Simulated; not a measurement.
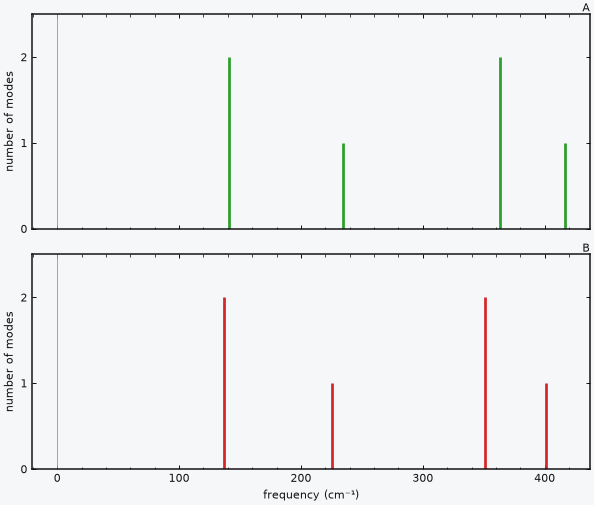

The figure compares two calculations of the zone-centre optical phonon frequencies (the three acoustic modes are left out). The first is for Y₂C, space group R-3m (No. 166).

Starting cell:
```cif
data_structure
_symmetry_space_group_name_H-M 'P 1'
_symmetry_Int_Tables_number 1
_cell_length_a 6.4137
_cell_length_b 6.4137
_cell_length_c 6.4137
_cell_angle_alpha 32.303
_cell_angle_beta 32.303
_cell_angle_gamma 32.303
_cell_volume 66.98
loop_
_atom_site_label
_atom_site_type_symbol
_atom_site_fract_x
_atom_site_fract_y
_atom_site_fract_z
_atom_site_occupancy
Y1 Y 0.26025 0.26025 0.26025 1
Y2 Y 0.73975 0.73975 0.73975 1
C1 C 0.00000 0.00000 0.00000 1
```

Calculation: harmonic phonon frequencies at the zone centre with atoms at rest in the given cell, without the long-range term of polar modes, the three translations left out, imaginary frequencies are negative; plane waves with PAW datasets, Γ-centred k mesh. Level: PBEsol, no spin polarisation.

wave cutoff 420 eV; k mesh 12×12×12; occupations Fermi–Dirac; smearing width 0.15 eV; pressure 0 GPa; phonon method linear response.

In the second, the cell is compressed by 4.5 % in volume, to 21.33 Å³/atom, with shape and atoms relaxed (pressure 3 GPa against 0).

Q: Which of A and B is the second calculation, and what did the change do?

A: A. The highest mode rises from 401.1 to 416.6 cm⁻¹ (+3.9 %) and the lowest optical mode rises from 136.9 to 141.2 cm⁻¹ (+3.1 %). The shift of the highest mode amounts to a Grüneisen parameter of 0.83.

For both, limits of the calculation: a known weakness of the program can leave such a cell on a higher state; metal sensitive to the k mesh.

Of two timed runs behind this (PBEsol phonon), the shorter took 5.6 min of wall time and the longer 6 min, on one thread of Arm Neoverse V2. Launch command: `dft run input.yaml --threads 1 --pin off --max-ram 3072MiB --backend cpu --events-out ev --progress --plain --runs-dir out`. The hosts were shared, and the program was a development build.
